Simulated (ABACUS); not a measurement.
# Energy of NbB$_{2}$ along an even scaling of the cell

System: NbB$_{2}$ (3 atoms in the cell).
Method: Kohn-Sham DFT of a periodic cell, PBE, PseudoDojo NC SR 0.4.1 PBE standard, no spin polarisation (ABACUS 3.10.1).

The 7 runs differ only in the geometry, by an even scaling of the cell at fixed fractional positions. The structure derives from an entry of the Crystallography Open Database.

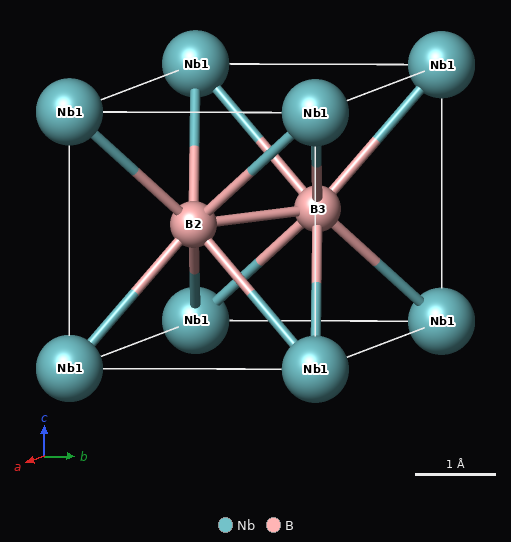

Figure 1. The structure of run 4 (ball-and-stick view of the cell of the calculation, seen at an oblique angle; atoms are numbered from 1 in the order of the input).

## Input file of run 4
```
INPUT_PARAMETERS
suffix              NbB2
calculation         scf
basis_type          lcao
pseudo_dir          ./
orbital_dir         ./
symmetry            1
dft_functional      pbe
ecutwfc             100
pseudo_rcut         10
nspin               1
nbands              14
ks_solver           genelpa
smearing_method     fd
smearing_sigma      0.00367493
scf_thr             1e-07
scf_nmax            100
mixing_type         broyden
mixing_beta         0.7
cal_force           1
cal_stress          1
out_mul             1
```

## File STRU of run 4
```
ATOMIC_SPECIES
Nb 92.9064 Nb.upf
B 10.8100 B.upf

NUMERICAL_ORBITAL
Nb_confined-atom_7au_3s2p2d1f.orb
B_confined-atom_7au_2s2p1d.orb

LATTICE_CONSTANT
1.8897261246

LATTICE_VECTORS
3.0860000000 0.0000000000 0.0000000000
-1.5430000000 2.6725543961 0.0000000000
0.0000000000 0.0000000000 3.3060000000

ATOMIC_POSITIONS
Direct

Nb
0.0
1
0.0000000000 0.0000000000 0.0000000000 1 1 1

B
0.0
2
0.6666666667 0.3333333333 0.5000000000 1 1 1
0.3333333333 0.6666666667 0.5000000000 1 1 1
```

## File KPT of run 4
```
K_POINTS
0
Gamma
10 10 8 0 0 0
```

Command:
```bash
OMP_NUM_THREADS=1 mpirun -np 4 abacus > log
```

Run 3 differs from it as follows:
```diff
-3.0860000000 0.0000000000 0.0000000000
--1.5430000000 2.6725543961 0.0000000000
-0.0000000000 0.0000000000 3.3060000000
+3.0652879665 0.0000000000 0.0000000000
+-1.5326439833 2.6546172490 0.0000000000
+0.0000000000 0.0000000000 3.2838114120
```

## Results, with one run withheld

| run | volume per atom (Å³) | free energy per atom, from the lowest run given (meV) | pressure (GPa) |
| --- | --- | --- | --- |
| 1 | 8.543 | 65.16 | 29.22 |
| 2 | 8.725 | 36.65 | 21.19 |
| 3 | 8.907 | ? | ? |
| 4 | 9.089 | 4.83 | 7.30 |
| 5 | 9.271 | 0.00 | 1.30 |
| 6 | 9.452 | 1.67 | −4.15 |
| 7 | 9.634 | 9.23 | −9.10 |

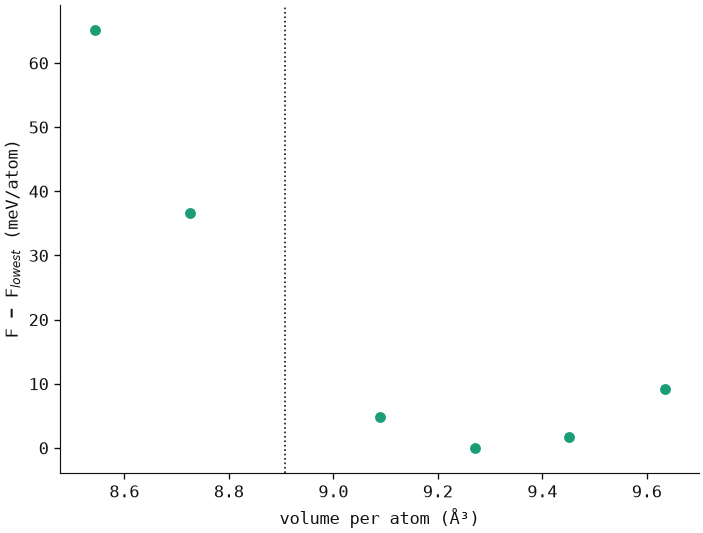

Figure 2. Free energy per atom of the runs given; the dotted line marks run 3.

What should run 3 give?

A cubic polynomial in V^(−2/3) (the Birch–Murnaghan form), fitted to the 6 runs given, misses them by at most 0.01 meV per atom. With x = V^(−2/3) − 0.22933 Å⁻², it reads F = 4.1023 + 2498.7 x + 3.6577e+05 x² − 1.2463e+05 x³ (meV per atom). At run 3 it gives 16.80 meV per atom, and the run itself gives 16.81. The slope of the fit gives a pressure −dF/dV of 13.90 GPa there, and the run prints 13.91 GPa. The fit has its minimum at 9.313 Å³ per atom, where V d²F/dV² gives 286 GPa. Cell shape and fractional positions are held, so this is the stiffness under even scaling; the relaxed bulk modulus wasn't computed.

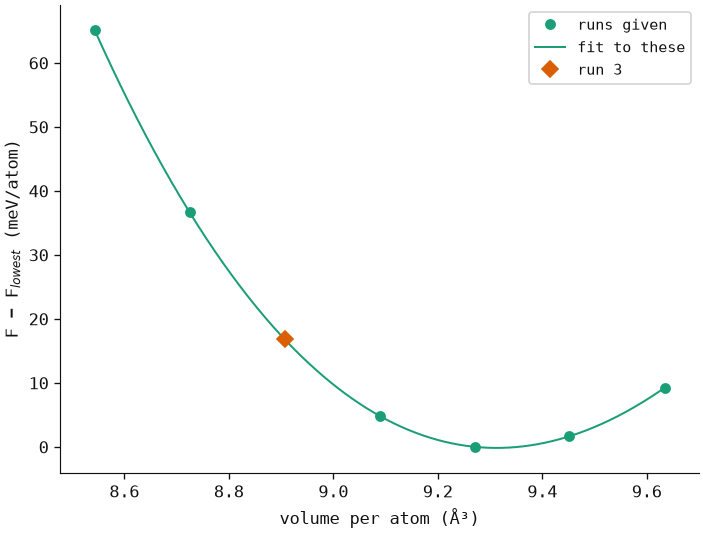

Figure 3. The fit and the withheld run.

## Some lines of the output (run 3)
```
[...]
 E_Fermi        1.4706637462         20.0094067902
 E_Fermi        1.3559008553         18.4479775558
 E_Fermi        1.4218258232         19.3449327591
 E_Fermi        1.4151158203         19.2536384862
 E_Fermi        1.4156740597         19.2612337229
 E_Fermi        1.4157502846         19.2622708162
 E_Fermi        1.4157760884         19.2626218947
 E_Fermi        1.4157750098         19.2626072191
 E_KS(sigma->0) -136.4799447771      -1856.9049116943
 E_Fermi        1.4157748544         19.2626051051
 final etot is -1856.9097457 eV
 EFERMI = 19.262605105 eV
 TOTAL-PRESSURE: 139.084672 KBAR
 !FINAL_ETOT_IS -1856.9097457442981067 eV
```

Notes: Points of doubt noted for this run: home made orbitals.

Wall time of the runs with 3 atoms in the input: PBE single point, 9.6 s; PBE equation of state (6 runs), 9 to 9.7 s each. They ran on 4 MPI ranks of Intel Xeon at 2.6 GHz (Ice Lake). The times give a sense of scale, and aren't a controlled comparison. The hosts were shared, so the times are rough.
